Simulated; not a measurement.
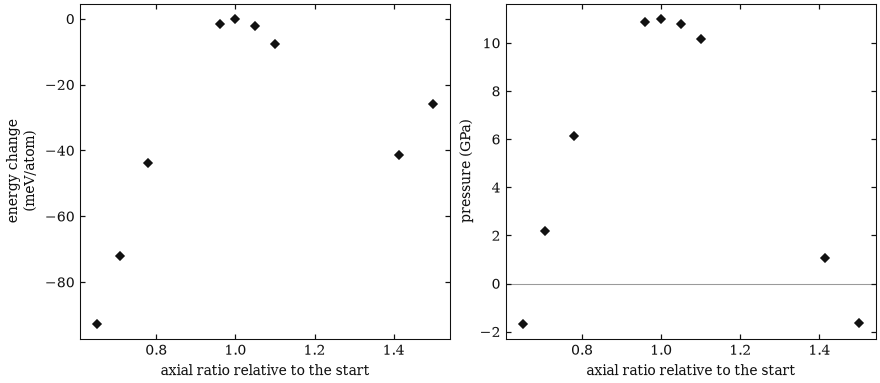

The plot gives the computed energy change and pressure against relative axial ratio for AgO, space group F-43m (No. 216).

Starting cell:
```xyz
2
Lattice="0.0000 2.4080 2.4080 2.4080 0.0000 2.4080 2.4080 2.4080 0.0000" Properties=species:S:1:pos:R:3 pbc="T T T"
Ag    0.0000    0.0000    0.0000
O     3.6120    3.6120    3.6120
```

Computed with an electronic-structure code: deformation of a crystal at fixed volume, lengths along the axis scaled against those across it, fractional coordinates fixed, by plane-wave density functional theory with PAW datasets, free energies less that of the undisturbed cell, pressure positive in compression; scalar-relativistic. Level: PBEsol, no spin polarisation.

wave cutoff 420 eV; k mesh 18×18×18; occupations Gaussian; smearing width 0.15 eV; k shift (0, 0, 0) (mesh steps); start as given; path tetragonal; axis direction (0, 0, 1) (Cartesian unit vector).

The points at relative axial ratio 0.850, 0.920, 1.200 and 1.300 are left out of the plot. What values does the calculation give there?

| axial ratio relative to the start | energy change (meV/atom) | pressure (GPa) |
| --- | --- | --- |
| 0.850 | −20.99 | 8.8 |
| 0.920 | −5.90 | 10.4 |
| 1.200 | −24.25 | 7.9 |
| 1.300 | −39.73 | 4.8 |

Note: no spin polarisation, a magnetic state may lie lower; reference crystal is not relaxed.

Timing: 13 of the runs behind this (PBEsol single point; inputs of 2 atoms) took 8.1 to 22 s of wall time each (median 20 s), on one thread of Arm Neoverse V1. Launch command: `dft run input.yaml --threads 1 --pin off --max-ram 2560MiB --backend cpu --events-out ev --progress --plain --runs-dir out`. The hosts were shared, and the program was a development build.
